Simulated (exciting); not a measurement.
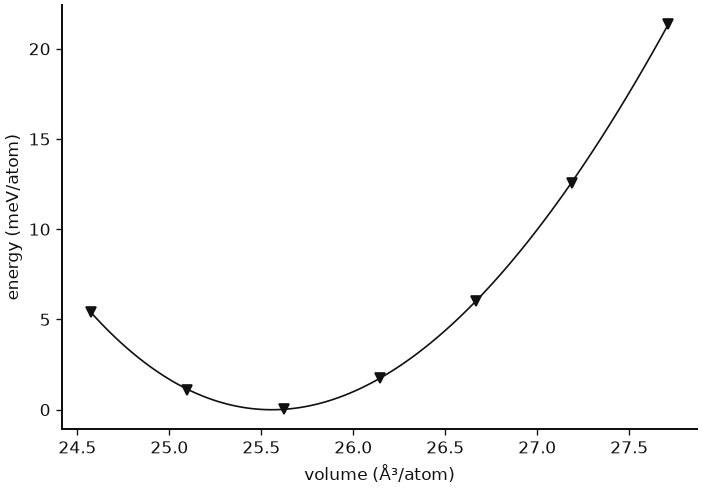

Method: all-electron LAPW DFT, no spin polarisation; energies at scaled volumes of the given cell, shape and fractions fixed, counted from the fit's minimum, third-order Birch-Murnaghan fit (exciting sodium). Level: PBEsol.

k mesh 11×11×11; occupations Fermi–Dirac; smearing width 0.05 eV; potentials all electron LAPW+lo, shipped species files; program settings rgkmax 9.

Starting cell:
```xyz
1
Lattice="-1.6255 1.6255 2.4737 1.6255 -1.6255 2.4737 1.6255 1.6255 -2.4737" Properties=species:S:1:pos:R:3 pbc="T T T"
In    0.0000    0.0000    0.0000
```

**Figure.** Energy against volume for In, space group I4/mmm (No. 139).

A third-order Birch–Murnaghan fit gives V0 = 25.56 Å³/atom, B0 = 42.9 GPa and B′ = 3.8. The energy is 5.40 meV/atom at volume 24.57 Å³/atom and 21.36 meV/atom at 27.71 Å³/atom; the lowest computed point is at volume 25.62 Å³/atom (0.06 meV/atom), in a single well.

Keep in mind: the atomic fractions, and in a volume scan the shape, are frozen while scaling, which makes layered, chain and framework solids too stiff.

Cost: 7 of the runs behind this (PBEsol equation of state) needed 57 to 71 s of wall time each (median 62 s), on one thread of Arm Neoverse V1. Launch command: `OMP_NUM_THREADS=1 exciting_smp`. The hosts were shared with other jobs.
